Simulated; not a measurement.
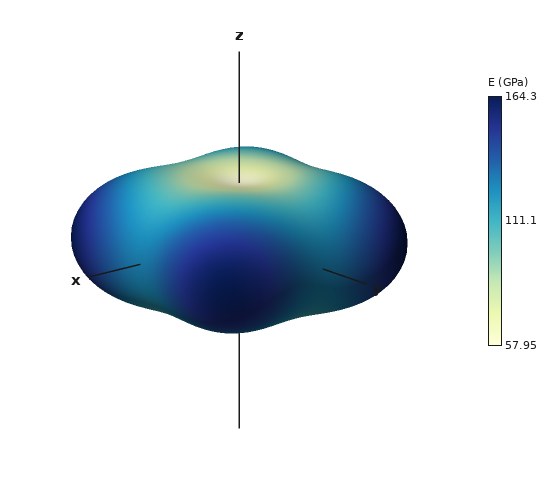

**Figure.** Young's modulus as a surface whose radius and colour give its value in each direction for BaAs₂Ru₂, space group I4/mmm (No. 139).

Over all directions E runs from 58 to 164 GPa, a ratio of 2.8, a strong anisotropy. E is 126 GPa along x, 126 GPa along y and 58 GPa along z, and 114 GPa along the body diagonal x + y + z. The Hill averages are K = 85 GPa and G = 44 GPa, Poisson's ratio 0.28; K/G = 1.95, above Pugh's empirical 1.75, a sign of ductile behaviour in a metal.

Computed with an electronic-structure code: elastic stress-strain coefficients at zero temperature from small strains of the given cell, Voigt order xx yy zz yz xz xy, Cartesian axes of the cell vectors; plane waves with PAW datasets, Γ-centred k mesh. Level: PBEsol, no spin polarisation.

wave cutoff 420 eV; k mesh 12×12×12; occupations Fermi–Dirac; smearing width 0.15 eV; ions relaxed; strain amplitude 0.005.

Structure:
```yaml
crystal:
  lattice:
    - [-2.06709, 2.06709, 6.05941]
    - [2.06709, -2.06709, 6.05941]
    - [2.06709, 2.06709, -6.05941]
  atoms:
    - { symbol: Ba, position: [0.00000, 0.00000, 0.00000] }
    - { symbol: As, position: [0.64765, 0.64765, 0.00000] }
    - { symbol: As, position: [0.35235, 0.35235, 0.00000] }
    - { symbol: Ru, position: [0.75000, 0.25000, 0.50000] }
    - { symbol: Ru, position: [0.25000, 0.75000, 0.50000] }
```

Note: metal sensitive to the k mesh.

Input of the run:
```
crystal:
  lattice:
    - [-2.0670874845, 2.0670874845, 6.0594101423]
    - [2.0670874845, -2.0670874845, 6.0594101423]
    - [2.0670874845, 2.0670874845, -6.0594101423]
  atoms:
    - { symbol: Ba, position: [0.0, 0.0, 0.0] }
    - { symbol: As, position: [0.6476505878, 0.6476505878, 0.0] }
    - { symbol: As, position: [0.3523494122, 0.3523494122, 0.0] }
    - { symbol: Ru, position: [0.75, 0.25, 0.5] }
    - { symbol: Ru, position: [0.25, 0.75, 0.5] }
basis:
  ecutwfc: 420
kpoints:
  mp_grid: { grid: [12, 12, 12] }
hamiltonian:
  xc: pbesol
scf:
  occupations: { method: fermi_dirac, width: 0.15 }
output:
  forces: true
  stress: true
  eigenvalues: true
elastic:
  mode: relaxed_ion
  amplitude: 0.005
  stencil: two_point
```

Command:
```bash
dft run input.yaml --threads 2 --pin off --max-ram 7168MiB --backend cpu --events-out ev --progress --plain --runs-dir out
```

The PBEsol elastic-constant run behind this (5 atoms in its input) took 27 min of wall time on 2 threads of Arm Neoverse V2, with a peak memory of 1.9 GiB. The host was shared, and the program was a development build.
